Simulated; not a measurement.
Run report: O, GW calculation (part 1 of 2)

The run: GW calculation of O (4 atoms in the cell). Method and program: G0W0 on r2SCAN, plane waves, PAW, no spin polarisation.

The structure derives from a Materials Project entry. The geometry comes from this level: r2scan-rvv10. It belongs to a series of runs on one base structure; here: k mesh. Figures and captions count atoms from 1; the log counts them from 0 in places.

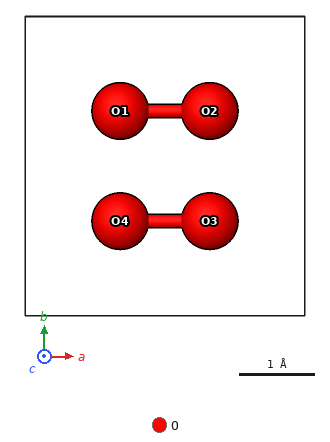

**Figure 1.** The structure (ball-and-stick view of the cell of the calculation, along the c axis; atoms are numbered from 1 in the order of the input). Near neighbours in the crystal (not all of them lie inside the picture): O has 1 O at 1.20 Å.

**Input file**
```yaml
crystal:
  lattice:
    - [4.0422519466, 0.0, -0.0511318553]
    - [0.0, 4.0261643208, 0.0]
    - [-1.0645951985, 0.0, 2.7914436158]
  atoms:
    - { symbol: O, position: [0.3398634867, 0.6842025056, 0.6702335981] }
    - { symbol: O, position: [0.6601365133, 0.6842025056, 0.8297664019] }
    - { symbol: O, position: [0.6601365133, 0.3157974944, 0.3297664019] }
    - { symbol: O, position: [0.3398634867, 0.3157974944, 0.1702335981] }
kpoints:
  mp_grid: { grid: [6, 6, 8] }
hamiltonian:
  xc: r2scan
scf:
  occupations: { method: fixed }
gw:
  n_empty_bands: 73
  ecut_chi: 80
  qp_bands: [v2, c2]
  qp_kpoints: band_edges
  screening: { model: contour_deformation }
```

Launch command:
```bash
dft run input.yaml --threads 2 --pin off --max-ram 3686MiB --backend cpu --events-out ev --progress --plain --runs-dir out
```

**Log**
```
Engine: dft, aarch64-unknown-linux-gnu
Pseudopotentials: kind: paw
Pseudopotential: O, paw, valence charge 6, recommended cutoff 500 eV (meta_gga), O.paw
Functional definition: r2SCAN
  parameter k0 = 0.174
  parameter k1 = 0.065
  parameter a1 = 4.9479
  exchange = r2scan_x(k0 = k0, k1 = k1, a1 = a1)
  correlation = r2scan_c
Crystal: 4 atoms, lattice volume = 45.211 Å³
Basis set: ecut = 500 eV, 1163 PW (Γ), exchange–correlation on 120×120×96 points (64 copies of the dense FFT grid, shifted against one another)
Bands: 16, of which v1, the nominal top of the filled ones, is band 12 counted from 1 (11 counted from 0)
Symmetry: 4 space group operations
Space group: P2/c (ITA 13), of the structure as read, at distance tolerance 3.6e-5 Å
k-points: 104 of 288
Non-local potential: O, projectors of the file, l = 0: 2, l = 1: 2, l = 2: 1
PAW form: soft (Blöchl's): semilocal exchange-correlation on the pseudo side does not see the compensation charge
PAW frozen core: O, regenerated for the run's functional (the file was generated under x = pbe(κ = 0.804, μ = 0.2195149727645171), c = pbe(β = 0.06672455060314922))
PAW one-centre angular grid: O, 302 points (default); XC on 160 Gauss nodes
Initial density: superposition of atomic densities (neutral atoms: chi_scale 0, normalization atom), corrected by the library's trained network
Initial wavefunctions: pseudopotential atomic-orbital guess
Functional: x = r2scan, c = r2scan; τ floored in thin density (d = 2e-4 eV/Å³)
SCF iter   1: F=—  HF=-2263.442253 eV  |F-HF|=—  |Δ(HF+E_count)|=         —  Δρ=1.97e-2  dr2=5.87e-2  dr2_τ=3.58e-1  ethr=1.77e-3  ⟨swp⟩=4.3  Hψ=7456  notcnv=0  defer=208
preconditioner: auto → none  [insulator: Δε(μ)=0.983 eV  Ē_g=13.557 eV  n_scr=12 (ndim 8)  ℏωp=24.7 eV  f_vac=0.107  ε∞_Penn≈4.3]
SCF iter   2: F=—  HF=-2263.457078 eV  |F-HF|=—  |Δ(HF+E_count)|=   1.48e-2  Δρ=7.40e-3  dr2=8.02e-3  dr2_τ=1.45e-3  ethr=2.45e-4  ⟨swp⟩=3.0  Hψ=3952  notcnv=0  defer=208
SCF iter   3: F=—  HF=-2263.456619 eV  |F-HF|=—  |Δ(HF+E_count)|=   4.59e-4  Δρ=1.56e-3  dr2=3.59e-4  dr2_τ=9.29e-5  ethr=3.34e-5  ⟨swp⟩=3.0  Hψ=3004  notcnv=0  defer=208
SCF iter   4: F=—  HF=-2263.456665 eV  |F-HF|=—  |Δ(HF+E_count)|=   4.67e-5  Δρ=1.79e-4  dr2=5.39e-6  dr2_τ=1.77e-6  ethr=1.50e-6  ⟨swp⟩=2.5  Hψ=2906  notcnv=0  defer=208
SCF iter   5: F=—  HF=-2263.456673 eV  |F-HF|=—  |Δ(HF+E_count)|=   7.62e-6  Δρ=4.63e-5  dr2=2.82e-7  dr2_τ=6.31e-8  ethr=2.25e-8  ⟨swp⟩=2.0  Hψ=2799  notcnv=0
SCF iter   6: F=-2263.456674 eV  HF=-2263.456674 eV  |F-HF|=1.63e-9  |Δ(HF+E_count)|=   6.09e-7  Δρ=4.32e-6  dr2=5.18e-9  dr2_τ=1.26e-9  ethr=4.17e-10  ⟨swp⟩=4.8  Hψ=5916  notcnv=0
SCF 1 converged in 6 iterations: F = -2263.456674 eV  dr2 = 5.18e-9
  greatest PAW one-centre occupation: 0.893 electrons in one spin orbital (limit 2), on the O atom at site 3 (counted from 0), in its partial waves of l = 0
NSCF: frozen V_eff on 104 k-points
G₀W₀ screening: q 1/104
G₀W₀ screening: q 2/104 (q-point 7)
G₀W₀ screening: q 3/104 (q-point 8)
G₀W₀ screening: q 4/104 (q-point 9)
G₀W₀ screening: q 5/104 (q-point 12)
G₀W₀ screening: q 6/104 (q-point 13)
G₀W₀ screening: q 7/104 (q-point 14)
G₀W₀ screening: q 8/104 (q-point 29)
G₀W₀ screening: q 9/104 (q-point 30)
G₀W₀ screening: q 10/104 (q-point 31)
G₀W₀ screening: q 11/104 (q-point 32)
G₀W₀ screening: q 12/104 (q-point 33)
G₀W₀ screening: q 13/104 (q-point 34)
G₀W₀ screening: q 14/104 (q-point 35)
G₀W₀ screening: q 15/104 (q-point 36)
G₀W₀ screening: q 16/104 (q-point 37)
G₀W₀ screening: q 17/104 (q-point 38)
G₀W₀ screening: q 18/104 (q-point 39)
G₀W₀ screening: q 19/104 (q-point 40)
G₀W₀ screening: q 20/104 (q-point 41)
G₀W₀ screening: q 21/104 (q-point 42)
G₀W₀ screening: q 22/104 (q-point 43)
G₀W₀ screening: q 23/104 (q-point 44)
G₀W₀ screening: q 24/104 (q-point 61)
G₀W₀ screening: q 25/104 (q-point 62)
G₀W₀ screening: q 26/104 (q-point 63)
G₀W₀ screening: q 27/104 (q-point 64)
G₀W₀ screening: q 28/104 (q-point 65)
G₀W₀ screening: q 29/104 (q-point 66)
G₀W₀ screening: q 30/104 (q-point 67)
G₀W₀ screening: q 31/104 (q-point 68)
G₀W₀ screening: q 32/104 (q-point 69)
G₀W₀ screening: q 33/104 (q-point 70)
G₀W₀ screening: q 34/104 (q-point 71)
G₀W₀ screening: q 35/104 (q-point 72)
G₀W₀ screening: q 36/104 (q-point 73)
G₀W₀ screening: q 37/104 (q-point 74)
G₀W₀ screening: q 38/104 (q-point 75)
G₀W₀ screening: q 39/104 (q-point 76)
G₀W₀ screening: q 40/104 (q-point 91)
G₀W₀ screening: q 41/104 (q-point 92)
G₀W₀ screening: q 42/104 (q-point 93)
G₀W₀ screening: q 43/104 (q-point 96)
G₀W₀ screening: q 44/104 (q-point 97)
G₀W₀ screening: q 45/104 (q-point 98)
G₀W₀ screening: q 46/104 (q-point 2)
G₀W₀ screening: q 47/104 (q-point 3)
G₀W₀ screening: q 48/104 (q-point 4)
G₀W₀ screening: q 49/104 (q-point 6)
G₀W₀ screening: q 50/104 (q-point 10)
G₀W₀ screening: q 51/104 (q-point 11)
G₀W₀ screening: q 52/104 (q-point 15)
G₀W₀ screening: q 53/104 (q-point 17)
G₀W₀ screening: q 54/104 (q-point 18)
G₀W₀ screening: q 55/104 (q-point 19)
G₀W₀ screening: q 56/104 (q-point 21)
G₀W₀ screening: q 57/104 (q-point 22)
G₀W₀ screening: q 58/104 (q-point 23)
G₀W₀ screening: q 59/104 (q-point 24)
G₀W₀ screening: q 60/104 (q-point 25)
G₀W₀ screening: q 61/104 (q-point 26)
G₀W₀ screening: q 62/104 (q-point 27)
G₀W₀ screening: q 63/104 (q-point 28)
G₀W₀ screening: q 64/104 (q-point 45)
G₀W₀ screening: q 65/104 (q-point 46)
G₀W₀ screening: q 66/104 (q-point 47)
G₀W₀ screening: q 67/104 (q-point 48)
G₀W₀ screening: q 68/104 (q-point 49)
G₀W₀ screening: q 69/104 (q-point 50)
G₀W₀ screening: q 70/104 (q-point 51)
G₀W₀ screening: q 71/104 (q-point 52)
G₀W₀ screening: q 72/104 (q-point 53)
G₀W₀ screening: q 73/104 (q-point 54)
G₀W₀ screening: q 74/104 (q-point 55)
G₀W₀ screening: q 75/104 (q-point 56)
G₀W₀ screening: q 76/104 (q-point 57)
G₀W₀ screening: q 77/104 (q-point 58)
G₀W₀ screening: q 78/104 (q-point 59)
G₀W₀ screening: q 79/104 (q-point 60)
G₀W₀ screening: q 80/104 (q-point 77)
G₀W₀ screening: q 81/104 (q-point 78)
G₀W₀ screening: q 82/104 (q-point 79)
G₀W₀ screening: q 83/104 (q-point 80)
G₀W₀ screening: q 84/104 (q-point 81)
G₀W₀ screening: q 85/104 (q-point 82)
G₀W₀ screening: q 86/104 (q-point 83)
G₀W₀ screening: q 87/104 (q-point 84)
G₀W₀ screening: q 88/104 (q-point 86)
G₀W₀ screening: q 89/104 (q-point 87)
G₀W₀ screening: q 90/104 (q-point 88)
G₀W₀ screening: q 91/104 (q-point 90)
G₀W₀ screening: q 92/104 (q-point 94)
G₀W₀ screening: q 93/104 (q-point 95)
G₀W₀ screening: q 94/104 (q-point 99)
G₀W₀ screening: q 95/104 (q-point 101)
G₀W₀ screening: q 96/104 (q-point 102)
G₀W₀ screening: q 97/104 (q-point 103)
G₀W₀ screening: q 98/104 (q-point 5)
G₀W₀ screening: q 99/104 (q-point 16)
G₀W₀ screening: q 100/104 (q-point 20)
G₀W₀ screening: q 101/104 (q-point 85)
G₀W₀ screening: q 102/104 (q-point 89)
G₀W₀ screening: q 103/104 (q-point 100)
G₀W₀ screening: q 104/104
G₀W₀ self-energy: k 1/41
G₀W₀ self-energy: k 2/41
G₀W₀ self-energy: k 3/41
G₀W₀ self-energy: k 4/41
G₀W₀ self-energy: k 5/41
G₀W₀ self-energy: k 6/41
G₀W₀ self-energy: k 7/41
G₀W₀ self-energy: k 8/41
G₀W₀ self-energy: k 9/41
G₀W₀ self-energy: k 10/41
G₀W₀ self-energy: k 11/41
G₀W₀ self-energy: k 12/41
G₀W₀ self-energy: k 13/41
G₀W₀ self-energy: k 14/41
G₀W₀ self-energy: k 15/41
G₀W₀ self-energy: k 16/41
G₀W₀ self-energy: k 17/41
G₀W₀ self-energy: k 18/41
G₀W₀ self-energy: k 19/41
G₀W₀ self-energy: k 20/41
G₀W₀ self-energy: k 21/41
G₀W₀ self-energy: k 22/41
G₀W₀ self-energy: k 23/41
G₀W₀ self-energy: k 24/41
G₀W₀ self-energy: k 25/41
G₀W₀ self-energy: k 26/41
G₀W₀ self-energy: k 27/41
G₀W₀ self-energy: k 28/41
G₀W₀ self-energy: k 29/41
G₀W₀ self-energy: k 30/41
G₀W₀ self-energy: k 31/41
G₀W₀ self-energy: k 32/41
G₀W₀ self-energy: k 33/41
G₀W₀ self-energy: k 34/41
G₀W₀ self-energy: k 35/41
G₀W₀ self-energy: k 36/41
G₀W₀ self-energy: k 37/41
G₀W₀ self-energy: k 38/41
G₀W₀ self-energy: k 39/41
G₀W₀ self-energy: k 40/41
G₀W₀ self-energy: k 41/41
NSCF: frozen V_eff on 1 k-points
NSCF: frozen V_eff on 1 k-points
SCF converged after 6 iterations
Free energy (F): -2263.456674 eV
Harris-Foulkes:  -2263.456674 eV  (|F-HF|=1.63e-9)
Internal energy: -2263.456674 eV  (E = F + TS)
E sigma→0 (E₀):  -2263.456674 eV
Fermi energy:    1.785797 eV
--- Per-component energies (eV) ---
  E_band       = -213.628188
  E_kinetic    = 689.957221
  E_local      = -1833.148170  (includes V_loc(G=0)·N_el)
  E_nonlocal   = 191.036993
  E_hartree    = 632.809124
  E_xc         = -285.583453
  E_vxc        = -414.404169  (∫ρ·V_xc dr)
  E_paw        = -634.879087  (= ΣΔE_a)
  E_vpaw       = -141.342389  (= ΣTr[D̂ρ^β])
  E_aug_tail   = 0.003757  (compensation charges beyond the density's cutoff)
  E_vtau       = 28.649328  (kinetic-family band-sum trace: ∫τ·v_τ [+ j·A + Jᵃ·Aᵃ] dr)
  E_ewald      = -1023.525295
  E_core_change = -0.127764  (= ΣΔE_core)
  E_smearing   = -0.000000  (= −TS)
  E_closure    = 0.000000  (closes the sum)
  Σ components = -2263.456674   (vs F -2263.456674, Δ=0.00e0)
--- Band table (eV; the first three rows and the last of 104) ---
  k-point 0: bands = ["-26.9997", "-25.1722", "-13.7344", "-11.4998", "-7.4067", "-6.4875", "-6.0111", "-5.0794", "-3.0971", "-3.0382", "1.2002", "1.2801", "3.7738", "3.8203", "11.5071", "14.0245"]
  k-point 1: bands = ["-26.9200", "-25.2264", "-13.6727", "-11.6036", "-7.3463", "-6.3770", "-6.2516", "-5.0296", "-3.2373", "-2.9836", "1.1309", "1.1829", "3.7228", "3.8295", "11.7812", "13.8664"]
  k-point 2: bands = ["-26.6958", "-25.3898", "-13.4848", "-11.8927", "-7.2306", "-6.6957", "-6.0727", "-4.9960", "-3.5062", "-2.9705", "0.8660", "1.1084", "3.5378", "3.8649", "12.2490", "13.6146"]
  k-point 103: bands = ["-25.9907", "-25.9907", "-12.7388", "-12.7388", "-7.5828", "-7.5828", "-5.3483", "-5.3483", "-2.7703", "-2.7703", "0.2809", "0.2809", "4.1691", "4.1691", "12.6773", "12.6773"]
```

Timing: the run behind this (4 atoms in its input) took 6.5 min on 2 threads of Arm Neoverse V1, with a peak memory of 0.64 GiB. The host was shared with other jobs. The program was a development build.
